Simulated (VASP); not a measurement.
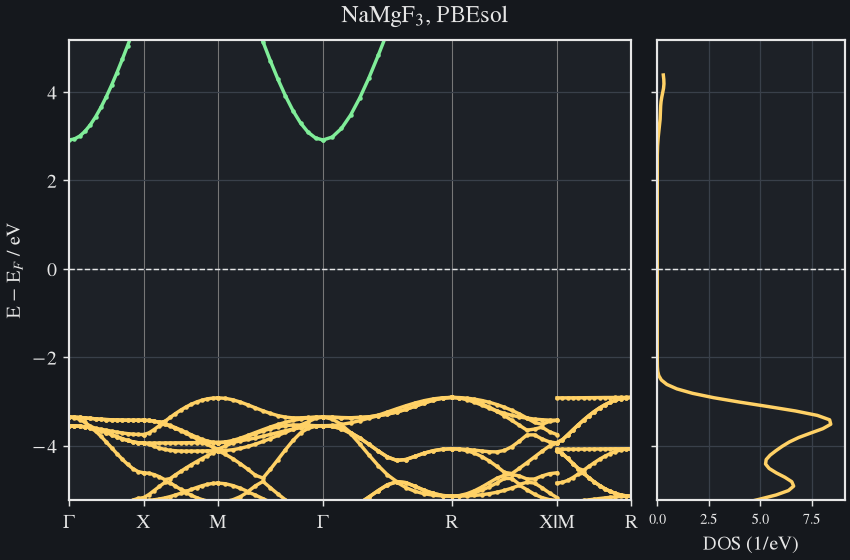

Band structure and density of states. Energies are counted from the Fermi level, put mid-gap where there is a gap. The DOS curve is built from the levels of the k mesh with Gaussians 0.55 eV wide, which also blur the band edges; ripples of that width can come from the mesh.

Which Bravais lattice do the labels of the path belong to?

A simple cubic lattice: the path Γ–X–M–Γ–R–X|M–R runs through the special points of its Brillouin zone.

System: cubic perovskite-type NaMgF3, space group Pm-3m, 5 atoms in the cell.

```
Mg Na F
1.0
     3.95084    0.00000    0.00000
     0.00000    3.95084    0.00000
     0.00000    0.00000    3.95084
Mg Na F
1 1 3
Cartesian
  1.9754 1.9754 1.9754
  0.0000 0.0000 0.0000
  0.0000 1.9754 1.9754
  1.9754 0.0000 1.9754
  1.9754 1.9754 0.0000
```

VASP; PBEsol, VASP PAW PBE potentials, release 64 (Mg, Na_pv, F), no spin polarisation, no spin-orbit coupling, 8×8×8 k mesh, 520 eV cutoff, Gaussian smearing of 0.02 eV.

Is there a gap? Give its size, its kind and where the band edges lie.

The bands leave a gap. The gap along this path is 5.82 eV and indirect, from the valence-band top at R to the conduction-band bottom at Γ; the smallest direct gap is 6.27 eV, at Γ. At M the top valence band lies only 0.01 eV lower.

Where is the tallest peak of the filled states in the window?

Within the window shown, the tallest peak of the filled states lies 0.6 eV under the valence-band top, at about 8.4 states per eV and cell.

The PAW data sets were made with another functional. LDA, GGA and most meta-GGA functionals understate gaps. NaMgF3 is cubic only at high temperature; at room temperature it is distorted.

Time and hardware: the PBEsol band structure behind this (5 atoms in its input) needed 43 s of wall time on 2 MPI ranks of Intel Xeon Platinum 8488C (Sapphire Rapids). The command was `mpirun -np 2 vasp_std > vasp.out`. The host was shared, so the time is rough.
